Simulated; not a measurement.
# Si₂W₃: what the fields show

Input file:

```
crystal:
  lattice:
    - [6.582437603, 0.0, 0.0]
    - [0.0, 6.582437603, 0.0]
    - [0.0, 0.0, 3.2749106436]
  atoms:
    - { symbol: Si, position: [0.1482952242, 0.6198613978, 0.0] }
    - { symbol: Si, position: [0.8517047758, 0.3801386022, 0.0] }
    - { symbol: Si, position: [0.6198613978, 0.8517047758, 0.0] }
    - { symbol: Si, position: [0.3801386022, 0.1482952242, 0.0] }
    - { symbol: W, position: [0.5, 0.5, 0.0] }
    - { symbol: W, position: [0.0, 0.0, 0.0] }
    - { symbol: W, position: [0.6867134621, 0.1330018415, 0.5] }
    - { symbol: W, position: [0.3132865379, 0.8669981585, 0.5] }
    - { symbol: W, position: [0.1330018415, 0.3132865379, 0.5] }
    - { symbol: W, position: [0.8669981585, 0.6867134621, 0.5] }
basis:
  ecutwfc: 420
kpoints:
  mp_grid: { grid: [6, 6, 12] }
hamiltonian:
  xc: pbesol
scf:
  occupations: { method: gaussian, width: 0.15 }
output:
  forces: true
  stress: true
  eigenvalues: true
  write_density: true
  write_potential: true
  elf: true
  volumetric_format: npy
```

Launched as:

```sh
dft run input.yaml --threads 2 --pin off --max-ram 5120MiB --backend cpu --events-out ev --progress --plain --runs-dir out
```

Below, planes, directions and counts refer to the conventional cell (a = 6.58 Å, b = 6.58 Å, c = 3.27 Å, α = 90.00°, β = 90.00°, γ = 90.00°).

Space group P4/m; a cell that goes back to a database of computed crystals (as listed there, or changed since), not necessarily the ambient phase; not relaxed (largest force 0.9 eV/Å); computed pressure about 4 GPa in this cell.

Theory: DFT PBEsol, scalar-relativistic, plane waves, PAW.

Core electrons are frozen (PAW), and the valence fields are smoothed inside the atomic spheres.

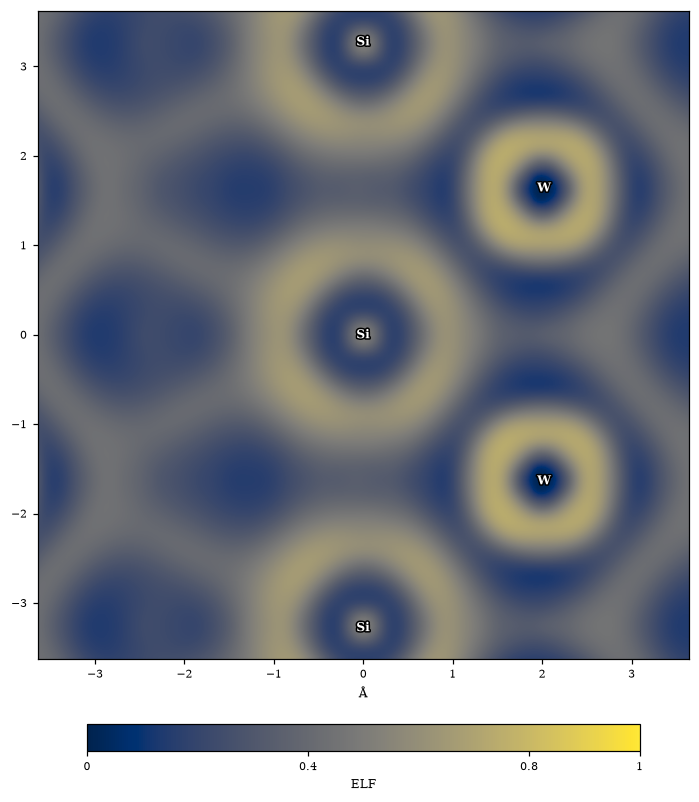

Figure 1. ELF on the (100) plane of the conventional cell.

Interpret the plot.

Answer. The section cuts through Si and W sites. Si–W (2.60 Å): the ELF peaks at about 0.65 in the valence shell of Si, 0.9 Å from its nucleus, and is about 0.40 at the midpoint. The features right at W lie inside the PAW spheres, where the map follows smoothed inner orbitals and isn't to be read closely.

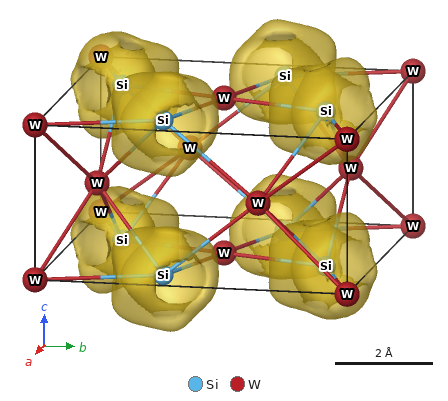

Figure 2. Isosurface of the electron localisation function at 0.6 (yellow), seen slightly off an axis. Only the valence region is drawn (cores and ρ < 0.01 e/Å³ removed). Sticks mark near contacts.

Identify the bonds, lone pairs and shells in this picture.

Answer. The surface consists of four regions wrapped around Si (the valence shell of each), counted in one cell of 10 atoms. Any copies at cell faces, edges or corners count once.


Si–W (2.45 Å): the ELF peaks at about 0.70 in the valence shell of Si, 0.9 Å from its nucleus, and is about 0.45 at the midpoint. Si–Si (2.51 Å): the ELF peaks at about 0.55 in the valence shell of Si, 1.0 Å from its nucleus, and is about 0.55 at the midpoint.

Metal or insulator at this level of theory?

Answer. It is gapless in this calculation (a metal or semimetal).

Cost: the PBEsol single point behind this (10 atoms in its input) needed 65 s of wall time on 2 threads of AMD EPYC (Zen 3), with a peak memory of 0.74 GiB. The host was shared with other jobs. The program was a development build.
